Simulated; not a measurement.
## Run report: HgSe, geometry relaxation

HgSe (2 atoms in the cell), computed with DFT PBE, scalar-relativistic, plane waves, PAW, no spin polarisation.

The structure was made by swapping elements on the sites of another compound; it need not be a known phase. It belongs to a series of runs on one base structure; here: Te -> Se on all its sites, cell and atoms relaxed. Figures and captions count atoms from 1; the log counts them from 0 in places.

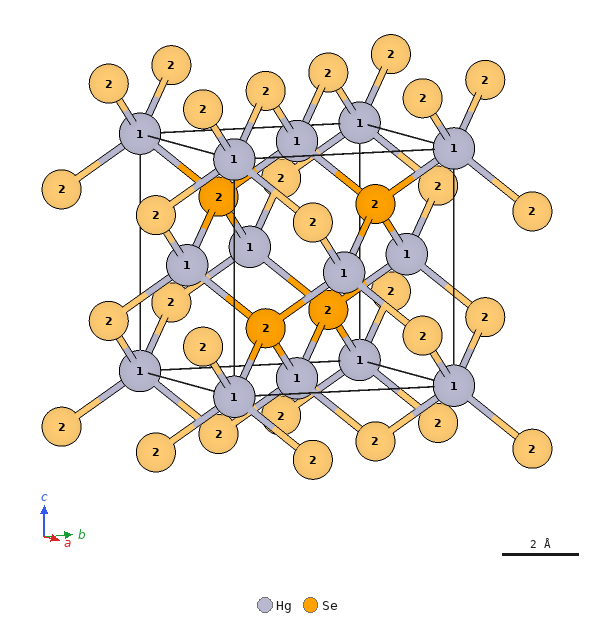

Figure 1. The input geometry (ball-and-stick view of the cell 4 times as large as that of the calculation, set on its symmetry axes, seen slightly off an axis; neighbours outside the cell are drawn fainter; atoms are numbered from 1 in the order of the input).

### Input
```yaml
crystal:
  lattice:
    - [0.0, 3.1756803686, 3.1756803686]
    - [3.1756803686, 0.0, 3.1756803686]
    - [3.1756803686, 3.1756803686, 0.0]
  atoms:
    - { symbol: Hg, position: [0.0, 0.0, 0.0] }
    - { symbol: Se, position: [0.25, 0.25, 0.25] }
basis:
  ecutwfc: 420
kpoints:
  mp_grid: { grid: [12, 12, 12] }
hamiltonian:
  xc: pbe
scf:
  occupations: { method: gaussian, width: 0.1 }
output:
  forces: true
  stress: true
  eigenvalues: true
relax:
  adjacent_minimum: "off"
  f_tol: 0.01
  max_steps: 60
  cell: { stress_tol: 0.1 }
```

Machine: 1 thread of Intel Xeon @ 2.50GHz (Skylake/Cascade Lake), 189 GiB of memory available, shared host.

Run as:
```bash
dft run input.yaml --threads 1 --pin off --max-ram 2560MiB --backend cpu --events-out ev --progress --plain --runs-dir out
```

### Output
```
Engine: dft, x86_64-unknown-linux-gnu
Pseudopotentials: kind: paw
Pseudopotential: Hg, paw, valence charge 20, recommended cutoff 420 eV (normal), Hg.paw
Pseudopotential: Se, paw, valence charge 16, recommended cutoff 420 eV (normal), Se.paw
Functional definition: PBE
  parameter kappa = 0.804
  parameter beta = 0.06672455060314922
  exchange = pbe_x(kappa = kappa, mu = beta*pi^2/3)
  correlation = pbe_c(beta = beta)
Crystal: 2 atoms, lattice volume = 64.053 Å³
Basis set: ecut = 420 eV, 1243 PW (Γ), exchange–correlation on 64×64×64 points (8 copies of the dense FFT grid, shifted against one another)
Bands: 22, of which v1, the nominal top of the filled ones, is band 18 counted from 1 (17 counted from 0)
Symmetry: 24 space group operations
Space group: F-43m (ITA 216), of the structure as read, at distance tolerance 4.0e-5 Å
k-points: 72 of 1728 (time reversal used)
Non-local potential: Hg, projectors of the file, l = 0: 3, l = 1: 2, l = 2: 2, l = 3: 1
Non-local potential: Se, projectors of the file, l = 0: 2, l = 1: 2, l = 2: 3, l = 3: 1
PAW form: soft (Blöchl's): semilocal exchange-correlation on the pseudo side does not see the compensation charge
PAW one-centre angular grid: Hg, 590 points (default); XC on 64 Gauss nodes
PAW one-centre angular grid: Se, 590 points (default); XC on 64 Gauss nodes
Initial density: superposition of atomic densities (neutral atoms: chi_scale 0, normalization atom), corrected by the library's trained network
Initial wavefunctions: pseudopotential atomic-orbital guess
Functional: x = pbe(κ = 0.804, μ = 0.2195149727645171), c = pbe(β = 0.06672455060314922)
SCF iter   1: F=—  HF=-19282.944299 eV  |F-HF|=—  |Δ(HF+E_count)|=         —  Δρ=1.47e-3  dr2=2.64e-3  ethr=1.77e-3  ⟨swp⟩=5.5  Hψ=6751  notcnv=0
preconditioner: auto → none  [insulator: Δε(μ)=0.294 eV  Ē_g=10.707 eV  σ=0.100 eV  W_gap=0.87  n_scr=14 (ndim 8)  ℏωp=19.7 eV  f_vac=0.230  D(μ)=0.03/eV (n_scr^D=0)  ε∞_Penn≈4.4]
SCF iter   2: F=—  HF=-19282.944828 eV  |F-HF|=—  |Δ(HF+E_count)|=   5.30e-4  Δρ=6.08e-4  dr2=3.04e-4  ethr=7.34e-6  ⟨swp⟩=2.0  Hψ=2809  notcnv=0
SCF iter   3: F=—  HF=-19282.944856 eV  |F-HF|=—  |Δ(HF+E_count)|=   2.83e-5  Δρ=2.45e-4  dr2=4.00e-5  ethr=8.44e-7  ⟨swp⟩=2.5  Hψ=2671  notcnv=0
SCF iter   4: F=—  HF=-19282.944937 eV  |F-HF|=—  |Δ(HF+E_count)|=   8.02e-5  Δρ=8.61e-5  dr2=4.99e-6  ethr=1.11e-7  ⟨swp⟩=2.0  Hψ=2204  notcnv=0
SCF iter   5: F=—  HF=-19282.944952 eV  |F-HF|=—  |Δ(HF+E_count)|=   1.52e-5  Δρ=1.34e-5  dr2=1.05e-7  ethr=1.38e-8  ⟨swp⟩=2.0  Hψ=2235  notcnv=0
SCF iter   6: F=-19282.944952 eV  HF=-19282.944952 eV  |F-HF|=4.07e-8  |Δ(HF+E_count)|=   4.96e-7  Δρ=4.20e-6  dr2=8.35e-9  ethr=2.78e-10  ⟨swp⟩=6.2  Hψ=6825  notcnv=0
SCF 1 converged in 6 iterations: F = -19282.944952 eV  dr2 = 8.35e-9
  greatest PAW one-centre occupation: 1.000 electrons in one spin orbital (limit 2), on the Hg atom at site 0 (counted from 0), in its partial waves of l = 0
relax step   1: F+E_penalty+E_count = -19282.94495230 eV  Δ(F+E_penalty+E_count) = +0.000e0 eV  max|allowed force component| = 9.483e-17 eV/Å  Δτ_max = 0.0000 Å  P = -1.657 GPa  Ω = 64.053 Å³  (6 SCF iters, dr2 threshold 1.00e-7 eV, accepted)
Crystal: 2 atoms, lattice volume = 60.430 Å³
Initial density: handed on by an earlier stage of this run
Initial wavefunctions: those handed on with the density
iter 1 solved again at ethr=1.30e-6 eV; its pass at ethr=3.10e-3 eV (dr2=4.68e-4 eV) is discarded
SCF iter   1: F=—  HF=-19282.958605 eV  |F-HF|=—  |Δ(HF+E_count)|=         —  Δρ=1.28e-3  dr2=5.72e-4  ethr=1.30e-6  ⟨swp⟩=2.0  Hψ=9315  notcnv=0
preconditioner: auto → none  [insulator: Δε(μ)=0.329 eV  Ē_g=10.954 eV  σ=0.100 eV  W_gap=0.85  n_scr=14 (ndim 8)  ℏωp=20.3 eV  f_vac=0.211  D(μ)=0.03/eV (n_scr^D=0)  ε∞_Penn≈4.4]
SCF iter   2: F=—  HF=-19282.958537 eV  |F-HF|=—  |Δ(HF+E_count)|=   6.82e-5  Δρ=5.34e-4  dr2=1.05e-4  ethr=1.30e-6  ⟨swp⟩=2.0  Hψ=1944  notcnv=0
SCF iter   3: F=—  HF=-19282.958549 eV  |F-HF|=—  |Δ(HF+E_count)|=   1.20e-5  Δρ=1.98e-4  dr2=2.15e-5  ethr=2.90e-7  ⟨swp⟩=2.1  Hψ=2239  notcnv=0
SCF iter   4: F=—  HF=-19282.958545 eV  |F-HF|=—  |Δ(HF+E_count)|=   4.07e-6  Δρ=3.89e-5  dr2=8.90e-7  ethr=5.97e-8  ⟨swp⟩=2.0  Hψ=2308  notcnv=0
SCF iter   5: F=-19282.958545 eV  HF=-19282.958545 eV  |F-HF|=4.81e-8  |Δ(HF+E_count)|=   8.42e-8  Δρ=1.24e-5  dr2=5.07e-8  ethr=5.56e-10  ⟨swp⟩=5.4  Hψ=6805  notcnv=0
SCF 2 converged in 5 iterations: F = -19282.958545 eV  dr2 = 5.07e-8
relax step   2: F+E_penalty+E_count = -19282.95854505 eV  Δ(F+E_penalty+E_count) = -1.359e-2 eV  max|allowed force component| = 2.429e-17 eV/Å  Δτ_max = 0.0000 Å  P = +0.648 GPa  Ω = 60.430 Å³  energy of the carried Pulay correction = +6.160e-4 eV  (5 SCF iters, dr2 threshold 2.00e-7 eV, accepted)
Crystal: 2 atoms, lattice volume = 61.407 Å³
iter 1 solved again at ethr=1.19e-7 eV; its pass at ethr=3.10e-3 eV (dr2=4.29e-5 eV) is discarded
SCF iter   1: F=—  HF=-19282.960147 eV  |F-HF|=—  |Δ(HF+E_count)|=         —  Δρ=3.59e-4  dr2=4.81e-5  ethr=1.19e-7  ⟨swp⟩=3.0  Hψ=9234  notcnv=0
preconditioner: auto → none  [insulator: Δε(μ)=0.322 eV  Ē_g=10.886 eV  σ=0.100 eV  W_gap=0.86  n_scr=14 (ndim 8)  ℏωp=20.1 eV  f_vac=0.220  D(μ)=0.03/eV (n_scr^D=0)  ε∞_Penn≈4.4]
SCF iter   2: F=—  HF=-19282.960141 eV  |F-HF|=—  |Δ(HF+E_count)|=   5.36e-6  Δρ=1.46e-4  dr2=8.54e-6  ethr=1.19e-7  ⟨swp⟩=2.0  Hψ=1947  notcnv=0
SCF iter   3: F=—  HF=-19282.960142 eV  |F-HF|=—  |Δ(HF+E_count)|=   7.79e-7  Δρ=5.93e-5  dr2=2.06e-6  ethr=2.37e-8  ⟨swp⟩=2.0  Hψ=2159  notcnv=0
SCF iter   4: F=-19282.960142 eV  HF=-19282.960142 eV  |F-HF|=4.39e-8  |Δ(HF+E_count)|=   3.69e-7  Δρ=1.12e-5  dr2=7.44e-8  ethr=5.56e-10  ⟨swp⟩=3.1  Hψ=6661  notcnv=0
SCF 3 converged in 4 iterations: F = -19282.960142 eV  dr2 = 7.44e-8
relax step   3: F+E_penalty+E_count = -19282.96014168 eV  Δ(F+E_penalty+E_count) = -1.597e-3 eV  max|allowed force component| = 1.214e-17 eV/Å  Δτ_max = 0.0000 Å  P = -0.058 GPa  Ω = 61.407 Å³  energy of the carried Pulay correction = +4.464e-4 eV  (4 SCF iters, dr2 threshold 2.00e-7 eV, accepted)
Basis set: ecut = 420 eV, 1243 PW (Γ), exchange–correlation on 60×60×60 points (8 copies of the dense FFT grid, shifted against one another)
Initial wavefunctions: pseudopotential atomic-orbital guess (no wavefunctions were taken with the density)
iter 1 solved again at ethr=1.17e-7 eV; its pass at ethr=3.10e-3 eV (dr2=4.21e-5 eV) is discarded
SCF iter   1: F=—  HF=-19282.959656 eV  |F-HF|=—  |Δ(HF+E_count)|=         —  Δρ=8.05e-5  dr2=6.84e-7  ethr=1.17e-7  ⟨swp⟩=3.0  Hψ=10794  notcnv=0
preconditioner: auto → none  [insulator: Δε(μ)=0.322 eV  Ē_g=10.884 eV  σ=0.100 eV  W_gap=0.86  n_scr=14 (ndim 8)  ℏωp=20.1 eV  f_vac=0.214  D(μ)=0.03/eV (n_scr^D=0)  ε∞_Penn≈4.4]
SCF iter   2: F=—  HF=-19282.959655 eV  |F-HF|=—  |Δ(HF+E_count)|=   5.87e-7  Δρ=3.85e-5  dr2=1.46e-7  ethr=1.90e-9  ⟨swp⟩=2.0  Hψ=2794  notcnv=0
SCF iter   3: F=—  HF=-19282.959656 eV  |F-HF|=—  |Δ(HF+E_count)|=   2.01e-7  Δρ=9.08e-6  dr2=1.25e-8  ethr=4.07e-10  ⟨swp⟩=2.0  Hψ=2233  notcnv=0
SCF iter   4: F=—  HF=-19282.959656 eV  |F-HF|=—  |Δ(HF+E_count)|=   1.28e-8  Δρ=1.60e-6  dr2=7.83e-10  ethr=3.49e-11  ⟨swp⟩=2.0  Hψ=2593  notcnv=0
SCF iter   5: F=—  HF=-19282.959656 eV  |F-HF|=—  |Δ(HF+E_count)|=  5.17e-10  Δρ=7.68e-7  dr2=2.03e-10  ethr=2.17e-12  ⟨swp⟩=2.1  Hψ=2206  notcnv=0
SCF iter   6: F=-19282.959656 eV  HF=-19282.959656 eV  |F-HF|=1.09e-11  |Δ(HF+E_count)|=  4.73e-11  Δρ=3.21e-7  dr2=3.54e-11  ethr=1.00e-12  ⟨swp⟩=4.0  Hψ=5158  notcnv=0
SCF 4 converged in 6 iterations: F = -19282.959656 eV  dr2 = 3.54e-11
relax step   4: F+E_penalty+E_count = -19282.95965564 eV  Δ(F+E_penalty+E_count) = +4.860e-4 eV  max|allowed force component| = 1.619e-17 eV/Å  Δτ_max = 0.0000 Å  P = -0.054 GPa  Ω = 61.407 Å³  stress off target by 5.43e-2 GPa  SCF on the basis re-selected at this cell (its energy is not comparable with the rows above)  (6 SCF iters)
```

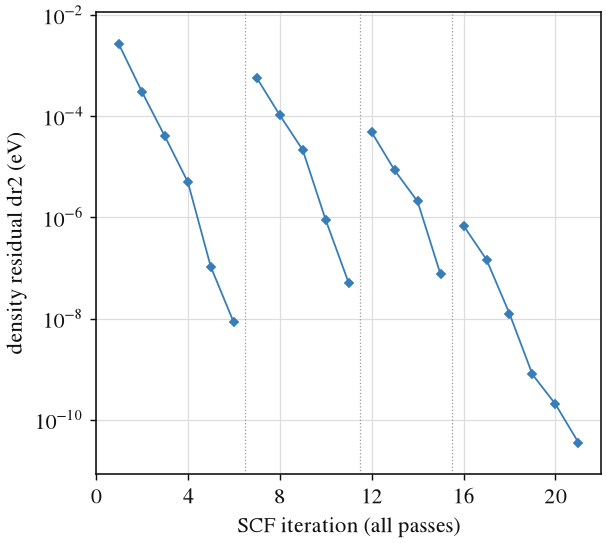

Figure 2. Convergence of the self-consistent field: density residual dr2 against the SCF iteration. The dotted lines part the SCF passes of the relaxation: geometry steps, rejected trials and re-solves on a re-selected basis. The passes take 6, 5, 4 and 6 iterations.

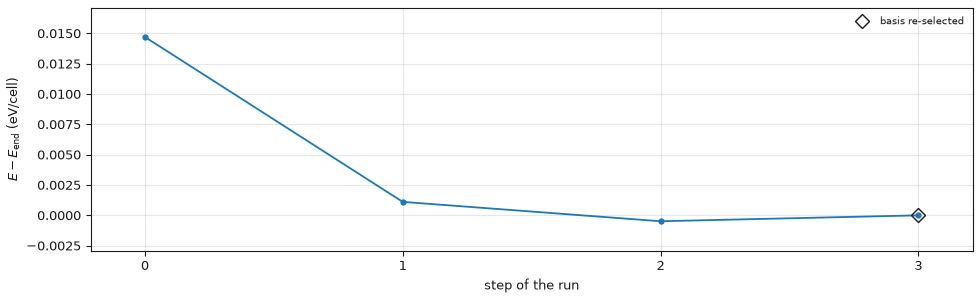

Figure 3. Progress of the relaxation, step by step (the first geometry is step 0 here and step 1 in the log).

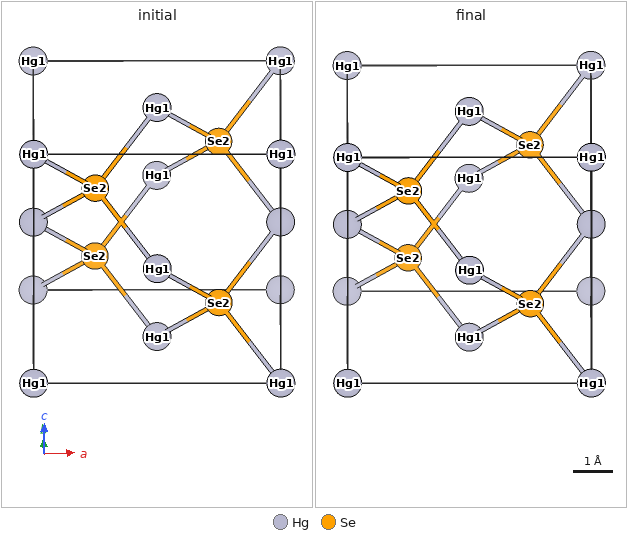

Figure 4. Before (left) and after (right) the relaxation, at one scale (ball-and-stick view of the cell 4 times as large as that of the calculation, set on its symmetry axes, seen at an oblique angle). The atoms keep their places relative to the cell (all moves are under 0.005 Å). The drawn cell changes as follows: a = b = c 6.351 → 6.263 Å (−1.4 %); the volume changes by −4.1 %. Among the contacts that change: Hg1–Se2 2.750 → 2.712 Å. The space group stays F-43m (No. 216). The energy falls by 15.2 meV per cell of the calculation in 2 geometry steps. All forces vanish by symmetry, so only the cell relaxes. The pressure goes from −1.66 to −0.05 GPa. A last SCF at the same geometry on a re-selected plane-wave basis shifts the energy by +0.5 meV per cell of the calculation. (Atoms are counted from 1 in the order of the input.)

```
basis re-selected at this cell: Δ(F+E_penalty+E_count) = +4.860e-4 eV, ΔP = +0.003 GPa vs the last step (what re-selecting the basis moved, of the pressure what is left beyond the Pulay correction that the steps carried, after the strain that the cell walked since its last selection, with what the two solves' SCF thresholds leave and, on support functions, any second-order correction that the steps lacked; it is no measure of the basis error at this ecutwfc). The dense FFT grid was sized anew with the basis: this SCF ran on 30×30×30 points, the steps before it on 32×32×32, so part of this shift can come from that change (see relax.cell in the input reference). This SCF's stress stands 5.43e-2 GPa from its target on what of the cell is left free (relax.cell.stress_tol is 1.00e-1 GPa) and its largest allowed force component is 1.62e-17 eV/Å (relax.f_tol is 1.00e-2 eV/Å): within both
SCF converged after 6 iterations
Free energy (F): -19282.959656 eV
Harris-Foulkes:  -19282.959656 eV  (|F-HF|=1.09e-11)
Internal energy: -19282.959488 eV  (E = F + TS)
E sigma→0 (E₀):  -19282.959572 eV
Entropy (-TS):   -0.000168 eV (-0.084 meV/atom)
Fermi energy:    7.539655 eV
--- Per-component energies (eV) ---
  E_band       = -909.152813
  E_kinetic    = 720.162591
  E_local      = -5981.604777  (includes V_loc(G=0)·N_el)
  E_nonlocal   = -522.172398
  E_hartree    = 2727.857484
  E_xc         = -323.449674
  E_vxc        = -358.878662  (∫ρ·V_xc dr)
  E_paw        = -11855.964255  (= ΣΔE_a)
  E_vpaw       = -222.374975  (= ΣTr[D̂ρ^β])
  E_aug_tail   = 0.000330  (compensation charges beyond the density's cutoff)
  E_ewald      = -4047.788788
  E_smearing   = -0.000168  (= −TS)
  E_closure    = 0.000000  (closes the sum)
  Σ components = -19282.959656   (vs F -19282.959656, Δ=0.00e0)
--- Forces (eV/Å), atoms counted from 1 ---
  atom   1  Hg     0.00000000     0.00000000    -0.00000000
  atom   2  Se    -0.00000000    -0.00000000     0.00000000
  max |Σ_I F_I| component: 1.42e-17 eV/Å
--- Stress (GPa, compression-positive) ---
       -0.054342      -0.000000      -0.000000
       -0.000000      -0.054342       0.000000
       -0.000000       0.000000      -0.054342
  P = ⅓ Tr σ = -0.0543 GPa (-0.543 kbar)
--- Band table (eV; the first three rows and the last of 72) ---
  k-point 0: bands = ["-106.6882", "-55.1556", "-55.1556", "-55.1556", "-39.7910", "-39.7910", "-39.7910", "-39.7887", "-39.7887", "-5.4139", "0.7876", "0.7876", "0.7876", "1.3899", "1.3899", "6.4271", "7.4645", "7.4645", "7.4645", "13.0622", "13.0622", "13.0622"]
  k-point 1: bands = ["-106.6882", "-55.1556", "-55.1556", "-55.1556", "-39.7910", "-39.7909", "-39.7909", "-39.7887", "-39.7887", "-5.3892", "0.7992", "0.7992", "0.8007", "1.3890", "1.3890", "6.0054", "7.4034", "7.4034", "7.7861", "12.8463", "13.1522", "13.1522"]
  k-point 2: bands = ["-106.6881", "-55.1557", "-55.1556", "-55.1556", "-39.7910", "-39.7909", "-39.7909", "-39.7887", "-39.7887", "-5.3209", "0.8300", "0.8300", "0.8497", "1.3883", "1.3883", "5.2418", "7.2429", "7.2429", "8.2247", "12.6331", "13.3723", "13.3723"]
  k-point 71: bands = ["-106.6881", "-55.1558", "-55.1558", "-55.1557", "-39.7910", "-39.7910", "-39.7909", "-39.7887", "-39.7887", "-4.8988", "1.0439", "1.1086", "1.3459", "1.3484", "1.8692", "2.6651", "5.1753", "5.3788", "10.8142", "12.6547", "13.4764", "15.0088"]
--- Relaxed structure (3 steps of the walk, 3 accepted, 1 SCFs on fresh bases) ---
  F+E_penalty+E_count = -19282.95965564 eV   max|allowed force component| = 1.619e-17 eV/Å   (the final SCF, on the basis selected at the relaxed cell)
  cell:  # Å, volume = 61.4068 Å³
    - [-1.5795653301976327e-33, 3.1313290668466545, 3.1313290668466545]
    - [3.1313290668466545, 1.8343339318424123e-33, 3.1313290668466545]
    - [3.1313290668466545, 3.1313290668466545, 4.331066227961252e-33]
  atoms:
    - { symbol: Hg, position: [-9.096932251574248e-34, 7.530238363803127e-34, 1.1067934239415336e-33] }
    - { symbol: Se, position: [0.25, 0.25, 0.25] }
```

### Trajectory as extended XYZ (Å, eV, eV/Å), 4 frames, from step=1 to step=4
```
2
Lattice="0.0000 3.1757 3.1757 3.1757 0.0000 3.1757 3.1757 3.1757 0.0000" Properties=species:S:1:pos:R:3:forces:R:3 step=1 energy=-19282.94495 pressure_GPa=-1.66
Hg    0.0000    0.0000    0.0000    0.0000   0.0000   0.0000
Se    1.5878    1.5878    1.5878    0.0000   0.0000   0.0000
2
Lattice="0.0000 3.1146 3.1146 3.1146 0.0000 3.1146 3.1146 3.1146 0.0000" Properties=species:S:1:pos:R:3:forces:R:3 step=2 energy=-19282.95855 pressure_GPa=0.65
Hg    0.0000    0.0000    0.0000    0.0000   0.0000   0.0000
Se    1.5573    1.5573    1.5573    0.0000   0.0000   0.0000
2
Lattice="0.0000 3.1313 3.1313 3.1313 0.0000 3.1313 3.1313 3.1313 0.0000" Properties=species:S:1:pos:R:3:forces:R:3 step=3 energy=-19282.96014 pressure_GPa=-0.06
Hg    0.0000    0.0000    0.0000    0.0000   0.0000   0.0000
Se    1.5657    1.5657    1.5657    0.0000   0.0000   0.0000
2
Lattice="0.0000 3.1313 3.1313 3.1313 0.0000 3.1313 3.1313 3.1313 0.0000" Properties=species:S:1:pos:R:3:forces:R:3 step=4 energy=-19282.95966 pressure_GPa=-0.05
Hg    0.0000    0.0000    0.0000    0.0000   0.0000   0.0000
Se    1.5657    1.5657    1.5657    0.0000   0.0000   0.0000
```

### Summary

- outcome: converged
- space group (tolerance 0.01 Å): F-43m (216)
- electrons treated: 36
- free energy: −19282.9597 eV
- Fermi energy: 7.540 eV
- gap on the k-point mesh: none (metallic)
- pressure: −0.05 GPa
- final volume: 61.41 Å³
- largest force (length of the vector) at the end: under 0.001 eV/Å
- final cell: a = 4.428 Å, b = 4.428 Å, c = 4.428 Å, α = 60.00°, β = 60.00°, γ = 60.00°
- wall time: 94 s
- peak memory: 0.45 GiB

### Notes

Spin–orbit coupling is left out, which matters for Hg.
